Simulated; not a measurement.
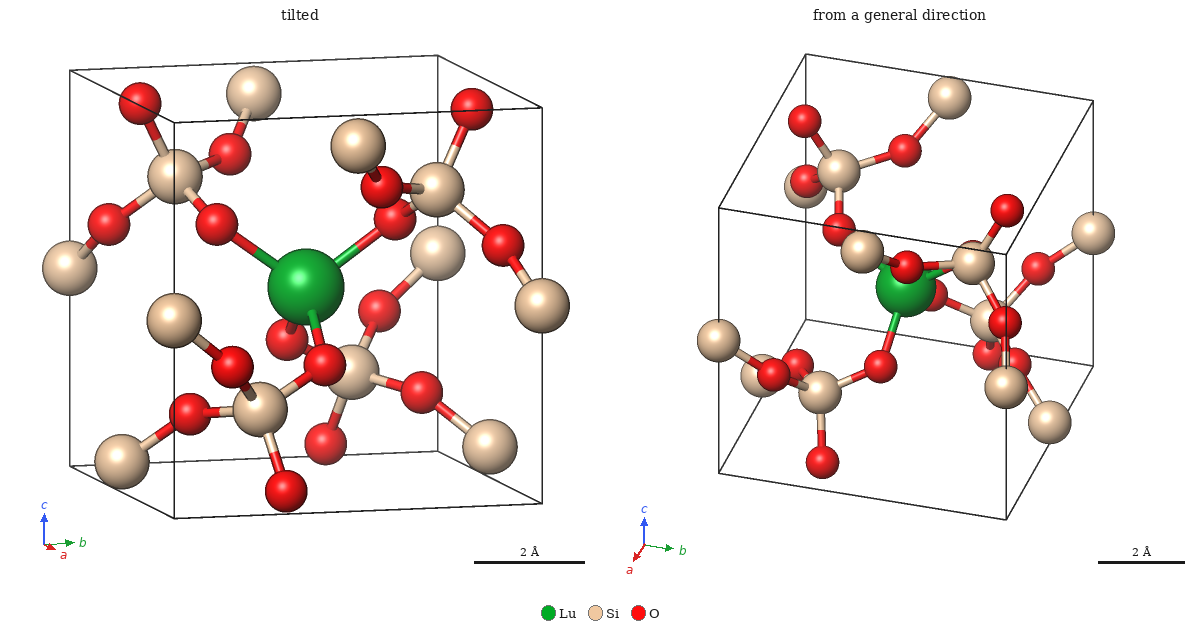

An orthographic ball-and-stick view of the structure, slightly off an axis and from a general direction. The edges of the supercell are marked. The host is SiO₂, in a cell of 24 sites, and the cell carries a charge of -2.

**Name the defect and give its surroundings.**

Lutetium on a silicon site (a substitutional impurity). It is bonded to four O in a tetrahedral arrangement at about 2.1 Å.

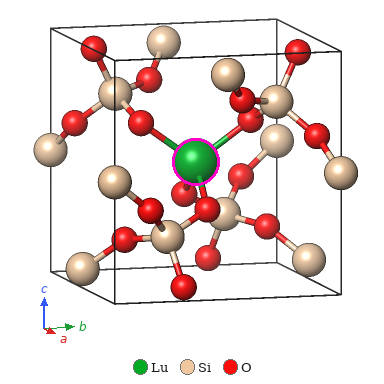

The same cell with a ring at the defect's site.

The atoms were relaxed in the host's cell with DFT r2SCAN, scalar-relativistic, plane waves, PAW.

Timing: the r2SCAN relaxation behind this (24 atoms in its input) took 39 s of wall time on 8 threads of Arm Neoverse V1, with a peak memory of 1.1 GiB. The machine was shared with other jobs. The program was a development build.
